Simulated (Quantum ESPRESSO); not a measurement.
# MgSe (P6_3mc) in Quantum ESPRESSO: equation of state

How stiff is MgSe in PBE, and what volume does it want? The cell is scaled to several volumes.

Program: Quantum ESPRESSO 7.5. These are calculated values, not measurements. Logs are shortened: lines on timing, memory, paths and dates and some standing lists are left out, and cuts for length are marked.

### 1 Starting point

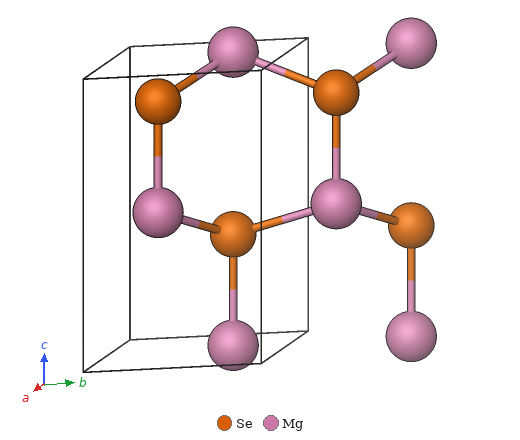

The structure, seen slightly off an axis (selenium orange, magnesium pink).

The cell comes from a database or a generator and needn't be the stable form of this composition.

### 2 Single point, PBE, 24.72 Å³/atom

The input, pw.in:

```
&CONTROL
  calculation = 'scf'
  prefix = 'pwscf'
  outdir = './tmp'
  pseudo_dir = './pseudo'
  tprnfor = .true.
  tstress = .true.
  disk_io = 'nowf'
/
&SYSTEM
  ibrav = 0
  nat = 4
  ntyp = 2
  ecutwfc = 55
  ecutrho = 440
  nbnd = 14
  occupations = 'smearing'
  smearing = 'fd'
  degauss = 0.00367493
/
&ELECTRONS
  conv_thr = 8d-10
  electron_maxstep = 120
  mixing_beta = 0.5
/
ATOMIC_SPECIES
Se    78.9710 Se_pbe_v1.uspp.F.UPF
Mg    24.3050 Mg.pbe-n-kjpaw_psl.0.3.0.UPF
CELL_PARAMETERS angstrom
   4.1352906405    0.0000000000    0.0000000000
  -2.0676453203    3.5812667468    0.0000000000
   0.0000000000    0.0000000000    6.6775620933
ATOMIC_POSITIONS crystal
Se     0.3333333333    0.6666666667    0.3766877600
Se     0.6666666667    0.3333333333    0.8766877600
Mg     0.3333333333    0.6666666667    0.9983122400
Mg     0.6666666667    0.3333333333    0.4983122400
K_POINTS automatic
7 7 4 0 0 0
```

Potentials or basis: SSSP 1.3 efficiency PBE.

On the command line:

```bash
$ OMP_NUM_THREADS=1 pw.x -in pw.in > pw.out
```

pw.out:

```text
This program is part of the open-source Quantum ESPRESSO suite
     for quantum simulation of materials; please cite
         "P. Giannozzi et al., J. Phys.:Condens. Matter 21 395502 (2009);
         "P. Giannozzi et al., J. Phys.:Condens. Matter 29 465901 (2017);
         "P. Giannozzi et al., J. Chem. Phys. 152 154105 (2020);
     in publications or presentations arising from this work. More details at

     file Mg.pbe-n-kjpaw_psl.0.3.0.UPF: wavefunction(s)  3S renormalized
     Message from routine setup:
     using ibrav=0 with symmetry is DISCOURAGED, use correct ibrav instead

     G-vector sticks info
     --------------------
     sticks:   dense  smooth     PW     G-vecs:    dense   smooth      PW
     Sum        1843     925    265               103915    36803    5659

     Using Slab Decomposition

     bravais-lattice index     =            0
     lattice parameter (alat)  =       7.8146  a.u.
     unit-cell volume          =     667.3555 (a.u.)^3
     number of atoms/cell      =            4
     number of atomic types    =            2
     number of electrons       =        16.00
     number of Kohn-Sham states=           14
     kinetic-energy cutoff     =      55.0000  Ry
     charge density cutoff     =     440.0000  Ry
     scf convergence threshold =      8.0E-10
     mixing beta               =       0.5000
     number of iterations used =            8  plain     mixing
     Exchange-correlation= SLA  PW   PBX  PBC
                           (   1   4   3   4   0   0   0)

     celldm(1)=   7.814567  celldm(2)=   0.000000  celldm(3)=   0.000000
     celldm(4)=   0.000000  celldm(5)=   0.000000  celldm(6)=   0.000000

     crystal axes: (cart. coord. in units of alat)
               a(1) = (   1.000000   0.000000   0.000000 )
               a(2) = (  -0.500000   0.866025   0.000000 )
               a(3) = (   0.000000   0.000000   1.614775 )

     reciprocal axes: (cart. coord. in units 2 pi/alat)
               b(1) = (  1.000000  0.577350 -0.000000 )
               b(2) = (  0.000000  1.154701  0.000000 )
               b(3) = (  0.000000 -0.000000  0.619281 )

     PseudoPot. # 1 for Se read from file:
     Se_pbe_v1.uspp.F.UPF
     Pseudo is Ultrasoft + core correction, Zval =  6.0
     Generated by new atomic code, or converted to UPF format
     Using radial grid of  877 points,  6 beta functions with:
                l(1) =   0
                l(2) =   0
                l(3) =   1
                l(4) =   1
                l(5) =   2
                l(6) =   2
     Q(r) pseudized with  8 coefficients,  rinner =    1.300   1.300   1.300
                                                       1.300   1.300

     PseudoPot. # 2 for Mg read from file:
     Mg.pbe-n-kjpaw_psl.0.3.0.UPF
     Pseudo is Projector augmented-wave + core cor, Zval =  2.0
     Generated using "atomic" code by A. Dal Corso  v.5.0.99 svn rev. 10869
     Shape of augmentation charge: PSQ
     Using radial grid of 1129 points,  4 beta functions with:
                l(1) =   0
                l(2) =   0
                l(3) =   1
                l(4) =   1
     Q(r) pseudized with 0 coefficients

     atomic species   valence    mass     pseudopotential
     Se                6.00    78.97100     Se( 1.00)
     Mg                2.00    24.30500     Mg( 1.00)

     12 Sym. Ops. (no inversion) found ( 6 have fractional translation)

   Cartesian axes

     site n.     atom                  positions (alat units)
         1        Se     tau(   1) = (  -0.0000000   0.5773503   0.6082658  )
         2        Se     tau(   2) = (   0.5000000   0.2886751   1.4156531  )
         3        Mg     tau(   3) = (  -0.0000000   0.5773503   1.6120492  )
         4        Mg     tau(   4) = (   0.5000000   0.2886751   0.8046619  )

     number of k points=    24  Fermi-Dirac smearing, width (Ry)=  0.0037
                       cart. coord. in units 2pi/alat
        k(    1) = (   0.0000000   0.0000000   0.0000000), wk =   0.0102041
        k(    2) = (   0.0000000   0.0000000   0.1548204), wk =   0.0204082
        k(    3) = (   0.0000000   0.0000000  -0.3096407), wk =   0.0102041
        k(    4) = (   0.0000000   0.1649572   0.0000000), wk =   0.0612245
        k(    5) = (   0.0000000   0.1649572   0.1548204), wk =   0.1224490
        k(    6) = (   0.0000000   0.1649572  -0.3096407), wk =   0.0612245
[... 16 lines left out ...]
        k(   23) = (   0.2857143   0.4948717   0.1548204), wk =   0.1224490
        k(   24) = (   0.2857143   0.4948717  -0.3096407), wk =   0.0612245

     Dense  grid:   103915 G-vectors     FFT dimensions: (  54,  54,  90)

     Smooth grid:    36803 G-vectors     FFT dimensions: (  40,  40,  60)

     Initial potential from superposition of free atoms

     starting charge      15.9980, renormalised to      16.0000
     Starting wfcs are   16 randomized atomic wfcs

     Self-consistent Calculation

     iteration #  1     ecut=    55.00 Ry     beta= 0.50
     Davidson diagonalization with overlap
     ethr =  1.00E-02,  avg # of iterations =  4.2

     total energy              =    -154.76511601 Ry
     estimated scf accuracy    <       0.17342513 Ry

     iteration #  2     ecut=    55.00 Ry     beta= 0.50
     Davidson diagonalization with overlap
     ethr =  1.08E-03,  avg # of iterations =  2.2

     total energy              =    -154.80021545 Ry
     estimated scf accuracy    <       0.00870087 Ry

     iteration #  3     ecut=    55.00 Ry     beta= 0.50
     Davidson diagonalization with overlap
     ethr =  5.44E-05,  avg # of iterations =  4.6

     total energy              =    -154.80113414 Ry
     estimated scf accuracy    <       0.00205320 Ry

     iteration #  4     ecut=    55.00 Ry     beta= 0.50
     Davidson diagonalization with overlap
     ethr =  1.28E-05,  avg # of iterations =  3.8

     total energy              =    -154.80141467 Ry
     estimated scf accuracy    <       0.00002153 Ry

     iteration #  5     ecut=    55.00 Ry     beta= 0.50
     Davidson diagonalization with overlap
     ethr =  1.35E-07,  avg # of iterations =  9.5

     total energy              =    -154.80162985 Ry
     estimated scf accuracy    <       0.00000125 Ry

     iteration #  6     ecut=    55.00 Ry     beta= 0.50
     Davidson diagonalization with overlap
     ethr =  7.82E-09,  avg # of iterations =  4.3

     total energy              =    -154.80163032 Ry
     estimated scf accuracy    <       0.00000030 Ry

     iteration #  7     ecut=    55.00 Ry     beta= 0.50
     Davidson diagonalization with overlap
     ethr =  1.88E-09,  avg # of iterations =  3.2

     total energy              =    -154.80163043 Ry
     estimated scf accuracy    <       0.00000002 Ry

     iteration #  8     ecut=    55.00 Ry     beta= 0.50
     Davidson diagonalization with overlap
     ethr =  1.07E-10,  avg # of iterations =  4.8

     End of self-consistent calculation

          k = 0.0000 0.0000 0.0000 (  4619 PWs)   bands (ev):

    -9.1688  -8.4958  -0.7635   2.1848   2.1848   2.6553   2.6553   2.7212
     5.6598   6.8307   9.6502   9.6502  10.2363  10.7209

          k = 0.0000 0.0000 0.1548 (  4590 PWs)   bands (ev):

    -9.0822  -8.6087  -0.3957   1.8916   2.2490   2.2490   2.5814   2.5814
     6.4449   6.9821   9.6295   9.6298   9.8731  11.0807

          k = 0.0000 0.0000-0.3096 (  4578 PWs)   bands (ev):

    -8.8583  -8.8583   0.5898   0.5898   2.4104   2.4104   2.4104   2.4104
     7.1575   7.1575   9.8317   9.8318   9.9439   9.9439

          k = 0.0000 0.1650 0.0000 (  4600 PWs)   bands (ev):

    -9.0737  -8.4473  -0.6033   1.4949   1.9042   2.0004   2.5934   2.6302
     6.5110   7.5307   9.1928   9.9256  10.0515  10.5525

          k = 0.0000 0.1650 0.1548 (  4600 PWs)   bands (ev):

    -8.9921  -8.5510  -0.2930   1.4111   1.6701   2.0782   2.3988   2.4962
     7.0241   7.6851   9.2160   9.4335   9.8434  10.0384

          k = 0.0000 0.1650-0.3096 (  4596 PWs)   bands (ev):

    -8.7824  -8.7824   0.5057   0.5057   1.9853   1.9853   2.2776   2.2776
     7.7747   7.7747   8.9226   8.9226  10.3406  10.3417

          k = 0.0000 0.3299 0.0000 (  4616 PWs)   bands (ev):

    -8.8313  -8.3478  -0.1875   0.3797   0.8302   1.6689   2.3133   2.4224
     7.3574   7.6409   8.6014   9.8795  10.0436  10.4286

          k = 0.0000 0.3299 0.1548 (  4582 PWs)   bands (ev):

    -8.7657  -8.4244  -0.2121   0.4188   0.9294   1.7635   2.2488   2.2927
     7.1044   7.7514   8.8777   9.3813  10.3910  10.3967

          k = 0.0000 0.3299-0.3096 (  4596 PWs)   bands (ev):

    -8.6005  -8.6005   0.0026   0.0026   1.6965   1.6965   2.0111   2.0111
     7.4198   7.4198   8.9790   8.9790  10.7948  10.7949

          k = 0.0000 0.4949 0.0000 (  4590 PWs)   bands (ev):

    -8.5801  -8.3030  -0.4315   0.1221   0.5254   1.4489   1.8092   2.2805
     6.9790   7.5412   8.0702   9.7148  10.5952  10.9921

          k = 0.0000 0.4949 0.1548 (  4611 PWs)   bands (ev):

    -8.5396  -8.3434  -0.5771  -0.1870   1.0246   1.5513   2.0096   2.1343
     6.7478   7.1636   8.8453   9.0764  10.1960  10.8431

          k = 0.0000 0.4949-0.3096 (  4598 PWs)   bands (ev):

    -8.4414  -8.4414  -0.5431  -0.5431   1.7895   1.7895   1.8216   1.8216
     6.9048   6.9048   8.4805   8.4805  11.4724  11.8925

          k = 0.1429 0.2474 0.0000 (  4585 PWs)   bands (ev):

    -8.9040  -8.3730  -0.3059   0.8515   0.9218   1.7669   2.3068   2.4287
     7.5071   8.3580   8.7139   8.9699   9.8616  10.2354

          k = 0.1429 0.2474 0.1548 (  4599 PWs)   bands (ev):

    -8.8330  -8.4584  -0.1726   0.7024   1.1301   1.7117   2.1843   2.3631
     7.5317   8.4548   8.7618   8.9011   9.7533  10.4043

          k = 0.1429 0.2474-0.3096 (  4586 PWs)   bands (ev):

    -8.6528  -8.6528   0.2119   0.2119   1.7077   1.7077   2.0018   2.0018
     8.0078   8.0078   8.9008   8.9008   9.9618   9.9618

          k = 0.1429 0.4124 0.0000 (  4602 PWs)   bands (ev):

    -8.6482  -8.3039  -0.0927   0.2205   0.4699   1.2367   1.9782   2.0051
     7.7885   7.9915   8.4263   9.6810   9.8652  10.7312

          k = 0.1429 0.4124 0.1548 (  4600 PWs)   bands (ev):

    -8.5992  -8.3558  -0.3062   0.0189   0.9663   1.2979   1.7983   2.1980
     7.3707   8.1162   8.5132   9.4522  10.0449  10.4370

          k = 0.1429 0.4124-0.3096 (  4608 PWs)   bands (ev):

    -8.4790  -8.4790  -0.2873  -0.2873   1.3890   1.3890   1.9550   1.9550
     7.5082   7.5082   9.0184   9.0184  10.3246  10.3246

          k = 0.1429 0.5774 0.0000 (  4602 PWs)   bands (ev):

    -8.4917  -8.3074  -0.3945   0.1163   0.7337   1.0320   1.6121   1.8529
     7.4036   7.7389   8.5441   9.7611  10.7179  10.8827

          k = 0.1429 0.5774 0.1548 (  4599 PWs)   bands (ev):

    -8.4632  -8.3327  -0.5285  -0.1945   0.8882   1.4254   1.6027   2.0025
     7.1042   7.8632   8.9605   8.9751   9.5971  11.6509

          k = 0.1429 0.5774-0.3096 (  4596 PWs)   bands (ev):

    -8.3965  -8.3965  -0.5257  -0.5257   1.2231   1.2231   2.0320   2.0320
     7.2732   7.2732   8.7729   8.7729  10.3373  10.3373

          k = 0.2857 0.4949 0.0000 (  4579 PWs)   bands (ev):

    -8.4495  -8.3129  -0.0315   0.0895   0.5450   0.9100   1.3893   1.5460
     7.1656   9.2580   9.6384   9.7540   9.9393  10.6762

          k = 0.2857 0.4949 0.1548 (  4592 PWs)   bands (ev):

    -8.4276  -8.3309  -0.2077  -0.1539   0.4792   1.1530   1.4926   1.9382
     7.6016   8.2728   9.0269   9.2900  10.3047  10.9114

          k = 0.2857 0.4949-0.3096 (  4592 PWs)   bands (ev):

    -8.3772  -8.3772  -0.3448  -0.3448   0.7500   0.7500   2.0947   2.0947
     7.7624   7.7624   8.9588   8.9588  10.6011  10.6011

     the Fermi energy is     4.1195 ev

!    total energy              =    -154.80163045 Ry
     estimated scf accuracy    <          7.7E-10 Ry
     smearing contrib. (-TS)   =      -0.00000000 Ry
     internal energy E=F+TS    =    -154.80163045 Ry

     The total energy is F=E-TS. E is the sum of the following terms:
     one-electron contribution =       0.95522397 Ry
     hartree contribution      =       6.53655061 Ry
     xc contribution           =     -62.93180164 Ry
     ewald contribution        =     -36.77090374 Ry
     one-center paw contrib.   =     -62.59069965 Ry

     convergence has been achieved in   8 iterations

     Forces acting on atoms (cartesian axes, Ry/au):

     atom    1 type  1   force =     0.00000000    0.00000000    0.00070698
     atom    2 type  1   force =     0.00000000    0.00000000    0.00070698
     atom    3 type  2   force =     0.00000000    0.00000000   -0.00070698
     atom    4 type  2   force =     0.00000000    0.00000000   -0.00070698

     Total force =     0.001414     Total SCF correction =     0.000003

     Computing stress (Cartesian axis) and pressure

          total   stress  (Ry/bohr**3)                   (kbar)     P=       45.20
   0.00030920   0.00000000  -0.00000000           45.49        0.00       -0.00
   0.00000000   0.00030920  -0.00000000            0.00       45.49       -0.00
  -0.00000000  -0.00000000   0.00030347           -0.00       -0.00       44.64

=------------------------------------------------------------------------------=
   JOB DONE.
=------------------------------------------------------------------------------=
```

It took 37 s on 1 thread of Arm Neoverse V1, shared host; peak memory 0.42 GiB.

Results:

```
Free energy            : -2106.1835 eV
Pressure               : 4.5 GPa
Largest force          : 0.018 eV/Å
Band gap on the k mesh : 2.94 eV, direct
```

### 3 Single point, PBE, 25.25 Å³/atom

pw.in: that of step 2 with these lines changed.

```diff
@@ -29,5 +29,5 @@
 CELL_PARAMETERS angstrom
-   4.1352906405    0.0000000000    0.0000000000
-  -2.0676453203    3.5812667468    0.0000000000
-   0.0000000000    0.0000000000    6.6775620933
+   4.1644133651    0.0000000000    0.0000000000
+  -2.0822066826    3.6064877661    0.0000000000
+   0.0000000000    0.0000000000    6.7245887279
 ATOMIC_POSITIONS crystal
```

Potentials or basis: SSSP 1.3 efficiency PBE.

On the command line:

```bash
$ OMP_NUM_THREADS=1 pw.x -in pw.in > pw.out
```

Run time: 38 s. Hardware: 1 thread of Arm Neoverse V1, shared host; peak memory 0.43 GiB.

The run converged. Its results:

| Item | Value |
| --- | --- |
| Free energy | -2106.2344 eV |
| Pressure | 3.2 GPa |
| Largest force | 0.016 eV/Å |
| Band gap on the k mesh | 2.84 eV, direct |

### 4 Single point, PBE, 25.78 Å³/atom

pw.in: that of step 3 with these lines changed.

```diff
@@ -29,5 +29,5 @@
 CELL_PARAMETERS angstrom
-   4.1644133651    0.0000000000    0.0000000000
-  -2.0822066826    3.6064877661    0.0000000000
-   0.0000000000    0.0000000000    6.7245887279
+   4.1931343649    0.0000000000    0.0000000000
+  -2.0965671825    3.6313608815    0.0000000000
+   0.0000000000    0.0000000000    6.7709666674
 ATOMIC_POSITIONS crystal
```

On the command line:

```bash
$ OMP_NUM_THREADS=1 pw.x -in pw.in > pw.out
```

Run time: 39 s. Hardware: 1 thread of Arm Neoverse V1, shared host; peak memory 0.44 GiB.

It converged, with:

```yaml
Free_energy: -2106.2693 eV
Pressure: 2.1 GPa
Largest_force: 0.013 eV/Å
Band_gap_on_the_k_mesh: 2.75 eV, direct
```

(Continued in part 2 of 2.)
